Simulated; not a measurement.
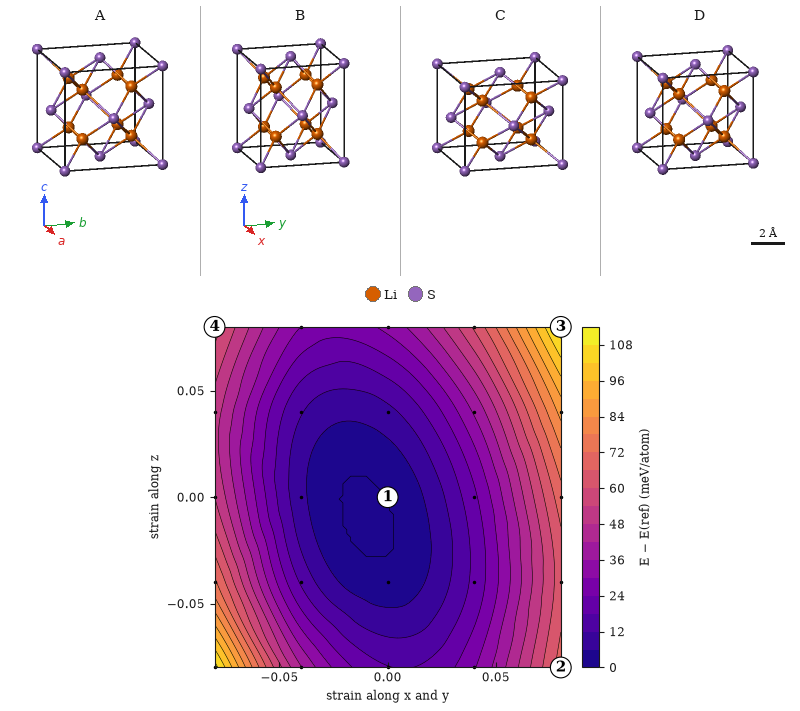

Energy scan for solid Li2S (Fm-3m), in which the cell is strained equally along x and y and separately along z, with the atoms kept at their fractional coordinates. x, y and z are the Cartesian axes of the input. The map is interpolated between the computed points (dots). The frames are shuffled; each belongs to one numbered point. Style: ball-and-stick. Shown: the conventional cell (4 times the calculation's cell), slightly off an axis. Lengths and directions refer to the drawn axes.

These are results of DFT PBEsol, scalar-relativistic, plane waves, PAW, not measurements. Settings: plane-wave cutoff 420 eV; k-point mesh 8 × 8 × 8; occupations gaussian; smearing width 0.05 eV; no spin polarisation. Energies (free energies at the smearing named) are counted from the cell as listed in its source, which wasn't relaxed.

Question: Which frame belongs to which numbered point?

Answer: Point 1 is frame D, at (0.000, 0.000) and 0.0 meV/atom; 2 is frame C, at (0.080, −0.080) and 68.6 meV/atom; 3 is frame A, at (0.080, 0.080) and 111.6 meV/atom; 4 is frame B, at (−0.080, 0.080) and 62.5 meV/atom. In pairs of (strain along x and y; strain along z): the lowest computed point lies at (0.000, 0.000) (0.0 meV/atom), the highest at (0.080, 0.080) (111.6 meV/atom). The valley is tilted: raising the in-plane strain is made harder by raising the strain along z. Over the ranges scanned the energy rises more along the first axis, the in-plane strain. The pressure runs from −6.6 GPa at (0.080, 0.080) to 14.4 GPa at (−0.080, −0.080).

Timing: 25 of the runs behind this (PBEsol single point; inputs of 3 atoms) took 0.52 to 1.1 s of wall time each (median 0.87 s), on one thread (processor not recorded). The program was a development build.
